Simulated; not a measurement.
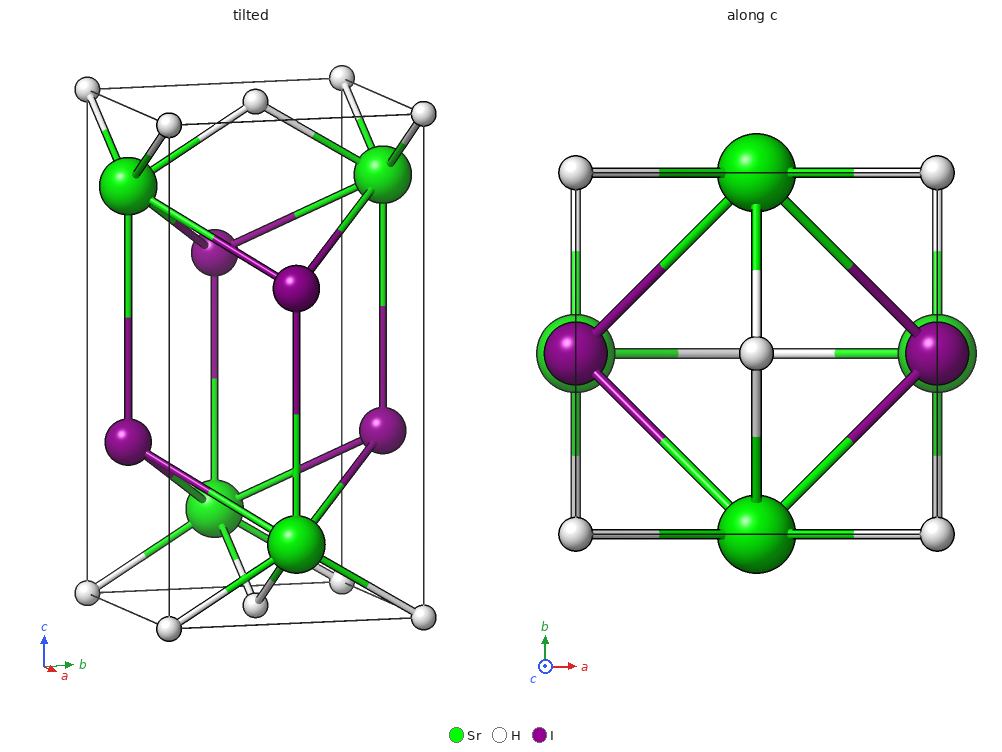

Structure drawing (ball-and-stick), viewed slightly off an axis and along the c axis. The conventional unit cell is drawn as a box.

SrHI, PbFCl type, space group P4/nmm (No. 129), a = 4.296 Å, b = 4.296 Å, c = 8.173 Å, α = 90.00°, β = 90.00°, γ = 90.00°. Its origin is a structure as deposited in the Crystallography Open Database. Earlier steps of the study may have refined or changed the cell and positions. It went into a calculation with the program.

This one geometry was computed with an electronic-structure code (DFT, plane waves, PAW) at four levels of theory: PBEsol, r2SCAN, PBE+D3(BJ) and PBE+D3(BJ) with spin-orbit coupling.

Question: Which level gives the highest pressure at this volume, and what does that say about its equilibrium volume?

Answer: Highest: r2SCAN (1.4 GPa), which points to the largest equilibrium volume. Lowest, with the smallest volume: PBEsol (-0.4 GPa), PBE+D3(BJ) (0.0 GPa) and PBE+D3(BJ) with spin-orbit coupling (0.0 GPa). Levels within 0.5 GPa of each other can't be told apart.

Question: How does the band gap change with the level of theory?

Answer: PBEsol: a gap of 2.94 eV, indirect; PBE+D3(BJ) with spin-orbit coupling: a gap of 2.96 eV, indirect; PBE+D3(BJ): a gap of 3.10 eV, indirect; r2SCAN: a gap of 3.66 eV, direct.

Question: Collect the results in a table.

Answer:
| level | cutoff (eV) | k-mesh of the run's cell | gap (eV) | pressure (GPa) |
| --- | --- | --- | --- | --- |
| PBEsol | 420 | 6×6×4 | 2.94 | -0.4 |
| r2SCAN | 500 | 6×6×4 | 3.66 | 1.4 |
| PBE+D3(BJ) | 420 | 6×6×4 | 3.10 | 0.0 |
| PBE+D3(BJ) with spin-orbit coupling | 420 | 6×6×4 | 2.96 | 0.0 |

Gaps are taken on the k-mesh, the band path or extra points of each run.

Wall-clock times with 6 atoms in the input: PBEsol single point, 67 s; PBE+D3(BJ) single point, 69 s; r2SCAN single point, 1.8 min; PBE+D3(BJ) single point with spin-orbit coupling, 4.6 min. They ran on one thread (processor not recorded). Launch command: `dft run input.yaml --threads 1 --pin off --max-ram 2560MiB --backend cpu --events-out ev --progress --plain --runs-dir out`. The times give a sense of scale, and aren't a controlled comparison. The program was a development build.
